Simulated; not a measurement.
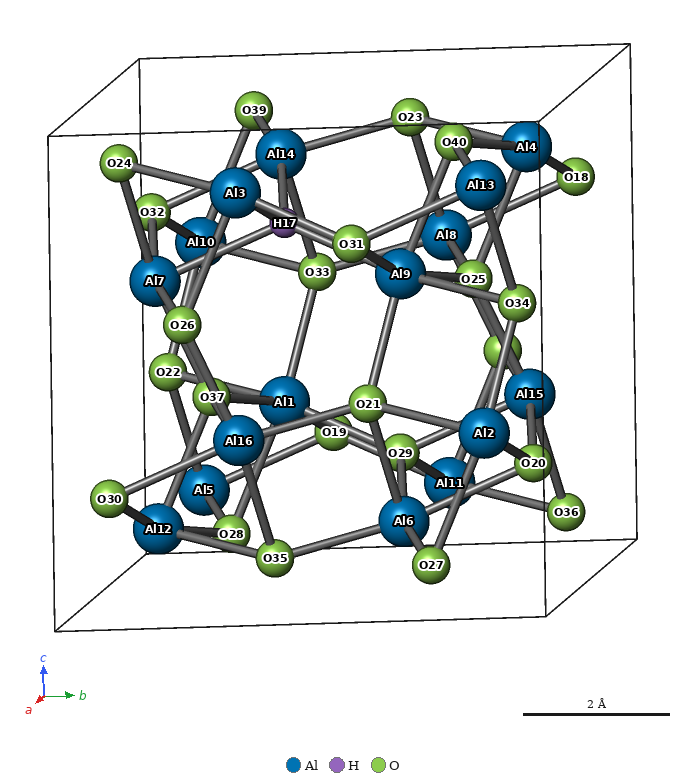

Figure 1. The structure as given in the input (ball-and-stick view of the cell of the calculation, seen slightly off an axis; atoms are numbered from 1 in the order of the input). Near neighbours in the crystal (not all of them lie inside the picture): Al has 6 O at 1.85 to 1.97 Å; Al has 1 H at 1.85 to 1.97 Å and 5 O at 1.85 to 1.97 Å; H has 4 Al at 1.85 to 1.97 Å; O has 4 Al at 1.85 to 1.97 Å.

# Field-gradient calculation, with input and output: Al₁₆HO₂₃ (part 1 of 3)

- system: Al₁₆HO₂₃ (defect cell, 40 atoms in the cell)
- method: DFT, PBE, plane-wave PAW, default files, scalar-relativistic, spin-polarised

The structure derives from an entry of the Crystallography Open Database. It belongs to a series of runs on one base structure; here: H on a O site, charge +0, host positions. Figures and captions count atoms from 1; the log counts them from 0 in places.

**The input**
```yaml
crystal:
  lattice:
    - [-4.7605, -2.7484759565, 4.3318666667]
    - [4.7605, -2.7484759565, 4.3318666667]
    - [0.0, 5.4969519129, 4.3318666667]
  atoms:
    - { symbol: Al, position: [0.35216, 0.35216, 0.35216] }
    - { symbol: Al, position: [0.85216, 0.85216, 0.35216] }
    - { symbol: Al, position: [0.85216, 0.35216, 0.85216] }
    - { symbol: Al, position: [0.35216, 0.85216, 0.85216] }
    - { symbol: Al, position: [0.14784, 0.14784, 0.14784] }
    - { symbol: Al, position: [0.64784, 0.64784, 0.14784] }
    - { symbol: Al, position: [0.64784, 0.14784, 0.64784] }
    - { symbol: Al, position: [0.14784, 0.64784, 0.64784] }
    - { symbol: Al, position: [0.64784, 0.64784, 0.64784] }
    - { symbol: Al, position: [0.14784, 0.14784, 0.64784] }
    - { symbol: Al, position: [0.14784, 0.64784, 0.14784] }
    - { symbol: Al, position: [0.64784, 0.14784, 0.14784] }
    - { symbol: Al, position: [0.85216, 0.85216, 0.85216] }
    - { symbol: Al, position: [0.35216, 0.35216, 0.85216] }
    - { symbol: Al, position: [0.35216, 0.85216, 0.35216] }
    - { symbol: Al, position: [0.85216, 0.35216, 0.35216] }
    - { symbol: H, position: [0.59666, 0.40334, 0.75], spin: 1.0 }
    - { symbol: O, position: [0.09666, 0.90334, 0.75] }
    - { symbol: O, position: [0.09666, 0.40334, 0.25] }
    - { symbol: O, position: [0.59666, 0.90334, 0.25] }
    - { symbol: O, position: [0.75, 0.59666, 0.40334] }
    - { symbol: O, position: [0.25, 0.09666, 0.40334] }
    - { symbol: O, position: [0.25, 0.59666, 0.90334] }
    - { symbol: O, position: [0.75, 0.09666, 0.90334] }
    - { symbol: O, position: [0.40334, 0.75, 0.59666] }
    - { symbol: O, position: [0.90334, 0.25, 0.59666] }
    - { symbol: O, position: [0.90334, 0.75, 0.09666] }
    - { symbol: O, position: [0.40334, 0.25, 0.09666] }
    - { symbol: O, position: [0.40334, 0.59666, 0.25] }
    - { symbol: O, position: [0.90334, 0.09666, 0.25] }
    - { symbol: O, position: [0.90334, 0.59666, 0.75] }
    - { symbol: O, position: [0.40334, 0.09666, 0.75] }
    - { symbol: O, position: [0.25, 0.40334, 0.59666] }
    - { symbol: O, position: [0.75, 0.90334, 0.59666] }
    - { symbol: O, position: [0.75, 0.40334, 0.09666] }
    - { symbol: O, position: [0.25, 0.90334, 0.09666] }
    - { symbol: O, position: [0.59666, 0.25, 0.40334] }
    - { symbol: O, position: [0.09666, 0.75, 0.40334] }
    - { symbol: O, position: [0.09666, 0.25, 0.90334] }
    - { symbol: O, position: [0.59666, 0.75, 0.90334] }
magnetization:
  spin_polarized: true
kpoints:
  mp_grid: { grid: [3, 3, 3] }
scf:
  occupations: { method: fermi_dirac, width: 0.01 }
hamiltonian:
  xc: pbe
  pseudopotentials: { kind: paw }
output:
  forces: true
  stress: true
  populations: true
  efg:
    quadrupole_moments_barn: { Al: 0.1466, H: 0.00285783, O: -0.02558 }
    contact_densities: true
```

Launched with:
```bash
dft run input.yaml --threads 1 --pin off --max-ram 3072MiB --backend cpu --events-out ev --progress --plain --runs-dir out
```

**Output**
```
Engine: dft, aarch64-unknown-linux-gnu
Pseudopotentials: kind: paw
Pseudopotential: Al, paw, valence charge 3, recommended cutoff 420 eV (normal), Al.paw
Pseudopotential: H, paw, valence charge 1, recommended cutoff 420 eV (normal), H.paw
Pseudopotential: O, paw, valence charge 6, recommended cutoff 420 eV (normal), O.paw
Functional definition: PBE
  parameter kappa = 0.804
  parameter beta = 0.06672455060314922
  exchange = pbe_x(kappa = kappa, mu = beta*pi^2/3)
  correlation = pbe_c(beta = beta)
Crystal: 40 atoms, lattice volume = 340.072 Å³
Basis set: ecut = 420 eV, 6681 PW (Γ), exchange–correlation on 96×96×96 points (8 copies of the dense FFT grid, shifted against one another)
Bands: 134, of which v1, the nominal top of the filled ones, is band 94 counted from 1 (93 counted from 0)
Symmetry: 2 space group operations
Space group: C2 (ITA 5), of the structure as read, at distance tolerance 7.0e-5 Å
Magnetic group: BNS 5.13 (UNI 20), of the structure as read, at distance tolerance 7.0e-5 Å
k-points: 10 of 27 (time reversal used)
Non-local potential: Al, projectors of the file, l = 0: 2, l = 1: 2, l = 2: 1
Non-local potential: H, projectors of the file, l = 0: 2, l = 1: 1
Non-local potential: O, projectors of the file, l = 0: 2, l = 1: 2, l = 2: 1
PAW form: soft (Blöchl's): semilocal exchange-correlation on the pseudo side does not see the compensation charge
PAW one-centre angular grid: Al, 110 points (default); XC on 64 Gauss nodes
PAW one-centre angular grid: H, 110 points (default); XC on 64 Gauss nodes
PAW one-centre angular grid: O, 110 points (default); XC on 64 Gauss nodes
Initial density: superposition of atomic densities (chi_scale 0.1, normalization cell, long waves kept (reshape's long-wave potential 0.23 eV rms))
Starting moments: Σ|m| = 1 μB on 1 of 40 sites
Initial wavefunctions: pseudopotential atomic-orbital guess
Functional: x = pbe(κ = 0.804, μ = 0.2195149727645171), c = pbe(β = 0.06672455060314922)
SCF iter   1: F=—  HF=-21733.971443 eV  |F-HF|=—  |Δ(HF+E_count)|=         —  Δρ=6.28e-2 (↑6.27e-2 ↓6.28e-2)  dr2=5.05e1  dr2_m=2.03e-1  M=1.000 μB ∫|m|=1.013 μB  β_m=0.30  ethr=3.10e-3  ⟨swp⟩=6.0  Hψ=11421  notcnv=0  defer=472
preconditioner: auto → Resta (q_TF=auto, 2.469 Å⁻¹)  ε∞=3.3  [insulator: Δε(μ)=0.131 eV  Ē_g=18.172 eV  σ=0.010 eV  W_gap=1.00  n_scr=86 (ndim 8)  ℏωp=27.5 eV  f_vac=0.000  D(μ)=0.02/eV (n_scr^D=0)  ε∞_Penn≈3.3]
spin=Collinear: Resta preconditioning applied to the charge; magnetization (m = ρ↑ − ρ↓) channel mixes plain (no charge-response kernel on spin).
SCF iter   2: F=—  HF=-21723.331888 eV  |F-HF|=—  |Δ(HF+E_count)|=    1.06e1  Δρ=3.16e-2 (↑2.99e-2 ↓3.16e-2)  dr2=1.26e1  dr2_m=1.53e-1  M=1.000 μB ∫|m|=1.007 μB  β_m=0.30  ethr=3.10e-3  ⟨swp⟩=2.0  Hψ=4990  notcnv=0  defer=687
SCF iter   3: F=—  HF=-21720.565728 eV  |F-HF|=—  |Δ(HF+E_count)|=    2.77e0  Δρ=1.81e-2 (↑1.60e-2 ↓1.81e-2)  dr2=1.80e0  dr2_m=9.94e-2  M=1.000 μB ∫|m|=1.011 μB  β_m=0.30  ethr=3.10e-3  ⟨swp⟩=2.3  Hψ=4333  notcnv=0  defer=692
SCF iter   4: F=—  HF=-21720.448586 eV  |F-HF|=—  |Δ(HF+E_count)|=   1.17e-1  Δρ=5.40e-3 (↑5.40e-3 ↓4.51e-3)  dr2=4.69e-2  dr2_m=5.94e-2  M=1.000 μB ∫|m|=1.008 μB  β_m=0.30  ethr=9.62e-4  ⟨swp⟩=2.3  Hψ=3365  notcnv=0  defer=713
SCF iter   5: F=—  HF=-21720.504194 eV  |F-HF|=—  |Δ(HF+E_count)|=   5.56e-2  Δρ=4.17e-3 (↑4.17e-3 ↓3.00e-3)  dr2=1.64e-2  dr2_m=3.52e-2  M=1.000 μB ∫|m|=1.010 μB  β_m=0.30  ethr=2.51e-5  ⟨swp⟩=2.5  Hψ=4049  notcnv=0  defer=710
SCF iter   6: F=—  HF=-21720.535672 eV  |F-HF|=—  |Δ(HF+E_count)|=   3.15e-2  Δρ=2.75e-3 (↑2.75e-3 ↓2.42e-3)  dr2=1.31e-3  dr2_m=2.03e-2  M=1.000 μB ∫|m|=1.013 μB  β_m=0.30  ethr=8.77e-6  ⟨swp⟩=3.0  Hψ=3577  notcnv=0  defer=710
SCF iter   7: F=—  HF=-21720.551166 eV  |F-HF|=—  |Δ(HF+E_count)|=   1.55e-2  Δρ=1.98e-3 (↑1.98e-3 ↓1.94e-3)  dr2=5.83e-4  dr2_m=1.19e-2  M=1.000 μB ∫|m|=1.016 μB  β_m=0.30  ethr=6.99e-7  ⟨swp⟩=2.5  Hψ=3798  notcnv=0  defer=710
Mixer restart at iter 7: flushing history
spin-set hold released at iteration 7 (site moments contracting): the magnetisation degrees of freedom join the quasi-Newton model from the next iteration; the mixer history was flushed
SCF iter   8: F=—  HF=-21720.559895 eV  |F-HF|=—  |Δ(HF+E_count)|=   8.73e-3  Δρ=1.52e-3 (↑1.52e-3 ↓1.49e-3)  dr2=4.35e-4  dr2_m=6.99e-3  M=1.000 μB ∫|m|=1.021 μB  β_m=0.65  ethr=3.12e-7  ⟨swp⟩=2.4  Hψ=3653  notcnv=0  defer=710
SCF iter   9: F=—  HF=-21720.572515 eV  |F-HF|=—  |Δ(HF+E_count)|=   1.26e-2  Δρ=7.54e-5 (↑7.54e-5 ↓5.74e-5)  dr2=3.04e-5  dr2_m=5.58e-6  M=1.000 μB ∫|m|=1.043 μB  β_m=0.77  ethr=2.33e-7  ⟨swp⟩=3.0  Hψ=5411  notcnv=0  defer=710
SCF iter  10: F=—  HF=-21720.573408 eV  |F-HF|=—  |Δ(HF+E_count)|=   8.94e-4  Δρ=3.02e-5 (↑2.92e-5 ↓3.02e-5)  dr2=1.01e-5  dr2_m=4.49e-7  M=1.000 μB ∫|m|=1.043 μB  β_m=0.78  ethr=1.63e-8  ⟨swp⟩=2.1  Hψ=4043  notcnv=0  defer=710
SCF iter  11: F=—  HF=-21720.573408 eV  |F-HF|=—  |Δ(HF+E_count)|=   6.88e-8  Δρ=1.48e-5 (↑1.48e-5 ↓1.29e-5)  dr2=1.85e-6  dr2_m=3.10e-8  M=1.000 μB ∫|m|=1.043 μB  β_m=0.74  ethr=5.40e-9  ⟨swp⟩=2.0  Hψ=3664  notcnv=0  defer=710
SCF iter  12: F=—  HF=-21720.573408 eV  |F-HF|=—  |Δ(HF+E_count)|=   9.32e-8  Δρ=2.92e-6 (↑2.92e-6 ↓2.73e-6)  dr2=8.80e-8  dr2_m=3.13e-9  M=1.000 μB ∫|m|=1.043 μB  β_m=0.87  ethr=5.35e-11  ⟨swp⟩=16.7  Hψ=18705  notcnv=0
SCF iter  13: F=-21720.573408 eV  HF=-21720.573408 eV  |F-HF|=1.16e-8  |Δ(HF+E_count)|=   4.37e-8  Δρ=1.42e-6 (↑1.42e-6 ↓1.38e-6)  dr2=1.93e-8  dr2_m=2.13e-10  M=1.000 μB ∫|m|=1.043 μB  ethr=4.71e-11  ⟨swp⟩=3.5  Hψ=6185  notcnv=0
SCF 1 converged in 13 iterations: F = -21720.573408 eV  dr2 = 1.93e-8
  greatest PAW one-centre occupation: 0.868 electrons in one spin orbital (limit 2), on the O atom at site 31 (counted from 0), in its partial waves of l = 0
```

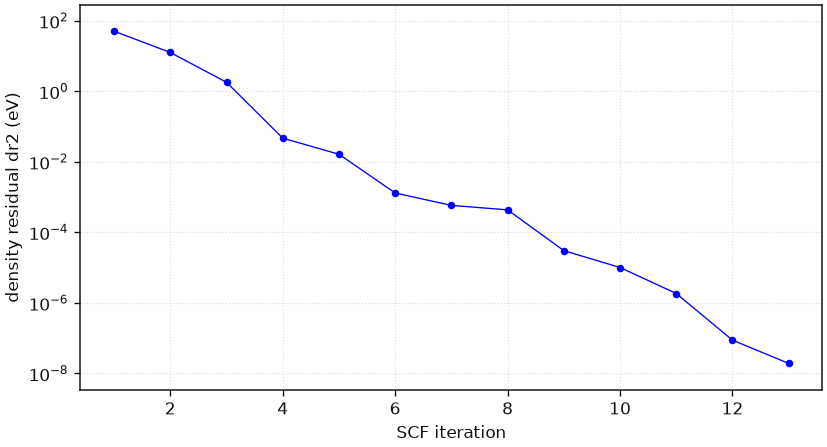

Figure 2. Convergence of the self-consistent field: density residual dr2 against the SCF iteration. The residual falls at every step.

```
SCF converged after 13 iterations
Magnetization: 1.0000 μB (94.0000 up, 93.0000 down)
Absolute magnetization: 1.0456 μB (∫|ρ↑−ρ↓|, with the PAW one-centre terms)
Spin contamination: 0.0026 ħ² per cell (⟨S²⟩ above its minimum at these occupations)
Per-site moments (μB) at R_I (Å): [(0.000857179212962497, 0.7648770613760729), (0.0005714073002018967, 0.7648770613760729), (0.01408331170201947, 0.764877061376073), (0.0039344470050502985, 0.7648770613760729), (0.0005714073002019247, 0.7648770613760729), (0.0008571792129624556, 0.7648770613760729), (0.014083311702019471, 0.7648770613760729), (0.003934447005050327, 0.7648770613760728), (0.04961150883458863, 0.7648770613760728), (0.00152474904106976, 0.7648770613760728), (0.0005436641150854513, 0.7648770613760729), (0.00022402388796612327, 0.7648770613760728), (0.0015247490410697463, 0.7648770613760731), (0.049611508834588654, 0.764877061376073), (0.000543664115085394, 0.764877061376073), (0.00022402388796611687, 0.7648770613760729), (0.06661294424513635, 0.7648770613804428), (0.006851408203787963, 0.7648770613804428), (0.0013629275330724199, 0.7648770613804428), (0.0013629275330723453, 0.7648770613804428), (0.014660122595674044, 0.7648770613760728), (0.002854708767058118, 0.7648770613760728), (0.006919865998198055, 0.7648770613760729), (0.007583920264281668, 0.7648770613760728), (0.006919865998197995, 0.764877061376073), (0.007583920264281644, 0.7648770613760729), (0.0028547087670580695, 0.7648770613760731), (0.014660122595674051, 0.764877061376073), (0.0007702592834990928, 0.7648770613804428), (0.0006250928522900282, 0.7648770613804428), (0.040710872470131575, 0.7648770613804428), (0.04071087247013154, 0.7648770613804428), (0.010112625939576047, 0.7648770613760729), (0.001032829981865586, 0.7648770613760729), (0.0026421172572176814, 0.764877061376073), (0.001512012491510852, 0.7648770613760729), (0.0026421172572176493, 0.7648770613760729), (0.0015120124915109637, 0.7648770613760728), (0.0010328299818656362, 0.7648770613760729), (0.010112625939576096, 0.7648770613760729)]
Free energy (F): -21720.573408 eV
Harris-Foulkes:  -21720.573408 eV  (|F-HF|=1.16e-8)
Internal energy: -21720.573396 eV  (E = F + TS)
E sigma→0 (E₀):  -21720.573402 eV
Entropy (-TS):   -0.000013 eV (-0.000 meV/atom)
Fermi energy:    13.864244 eV
--- Per-component energies (eV) ---
  E_band       = 241.774255
  E_kinetic    = 4574.777872
  E_local      = -7853.195477  (includes V_loc(G=0)·N_el)
  E_nonlocal   = 1253.466926
  E_hartree    = 2936.356852
  E_xc         = -2390.435288
  E_vxc        = -2706.827716  (∫ρ·V_xc dr)
  E_paw        = -11130.181592  (= ΣΔE_a)
  E_vpaw       = -899.208956  (= ΣTr[D̂ρ^β])
  E_aug_tail   = 0.056838  (compensation charges beyond the density's cutoff)
  E_ewald      = -9111.419526
  E_smearing   = -0.000013  (= −TS)
  E_closure    = -0.000000  (closes the sum)
  Σ components = -21720.573408   (vs F -21720.573408, Δ=0.00e0)
--- Forces (eV/Å), atoms counted from 1 ---
  atom   1  Al     0.07837325     0.00408898    -0.11754700
  atom   2  Al    -0.07691896     0.06666019    -0.03195595
  atom   3  Al    -0.19137607    -0.65661536     0.75218854
  atom   4  Al     0.13423901    -0.05078880     0.00315324
  atom   5  Al    -0.07691896    -0.06666019     0.03195595
  atom   6  Al     0.07837325    -0.00408898     0.11754700
  atom   7  Al    -0.19137607     0.65661536    -0.75218854
  atom   8  Al     0.13423901     0.05078880    -0.00315324
  atom   9  Al    -0.22027698    -0.61565941     0.71619374
  atom  10  Al    -0.33932875     0.07305935     0.20629111
  atom  11  Al     0.03906492     0.00957620     0.07351793
  atom  12  Al     0.06383146     0.06866934    -0.13128616
  atom  13  Al    -0.33932875    -0.07305935    -0.20629111
  atom  14  Al    -0.22027698     0.61565941    -0.71619374
  atom  15  Al     0.03906492    -0.00957620    -0.07351793
  atom  16  Al     0.06383146    -0.06866934     0.13128616
  atom  17  H      0.13868276     0.00000000     0.00000000
  atom  18  O      0.10631949     0.00000000     0.00000000
  atom  19  O      0.01441701     0.03953867    -0.05298579
  atom  20  O      0.01441701    -0.03953867     0.05298579
  atom  21  O     -0.04567974    -0.43331338    -0.26346077
  atom  22  O      0.06747653    -0.01341076    -0.01068743
  atom  23  O     -0.09698144    -0.14070564     0.12484968
  atom  24  O      0.53379185    -0.37908173     0.25106317
  atom  25  O     -0.09698144     0.14070564    -0.12484968
  atom  26  O      0.53379185     0.37908173    -0.25106317
  atom  27  O      0.06747653     0.01341076     0.01068743
  atom  28  O     -0.04567974     0.43331338     0.26346077
  atom  29  O     -0.01116703     0.00000000     0.00000000
  atom  30  O      0.12908305     0.00000000     0.00000000
  atom  31  O     -0.33146893    -0.42199097     0.97990598
  atom  32  O     -0.33146893     0.42199097    -0.97990598
  atom  33  O      0.02383433    -0.20024686    -0.02397868
  atom  34  O      0.08211492    -0.03757192     0.07671286
  atom  35  O      0.09784675    -0.17747982    -0.47328015
  atom  36  O     -0.01442048     0.08339087     0.01138702
  atom  37  O      0.09784675     0.17747982     0.47328015
  atom  38  O     -0.01442048    -0.08339087    -0.01138702
  atom  39  O      0.08211492     0.03757192    -0.07671286
  atom  40  O      0.02383433     0.20024686     0.02397868
  max |Σ_I F_I| component: 4.38e-6 eV/Å
--- Stress (GPa, compression-positive) ---
        7.366109       0.000000       0.000000
        0.000000      10.036753      -2.138656
        0.000000      -2.138687      10.347273
  P = ⅓ Tr σ = 9.2500 GPa (92.500 kbar)
```

The run behind this (40 atoms in its input) took 3.2 min on one thread of Arm Neoverse V2, with a peak memory of 1.1 GiB. The machine was shared with other jobs. The program was a development build.
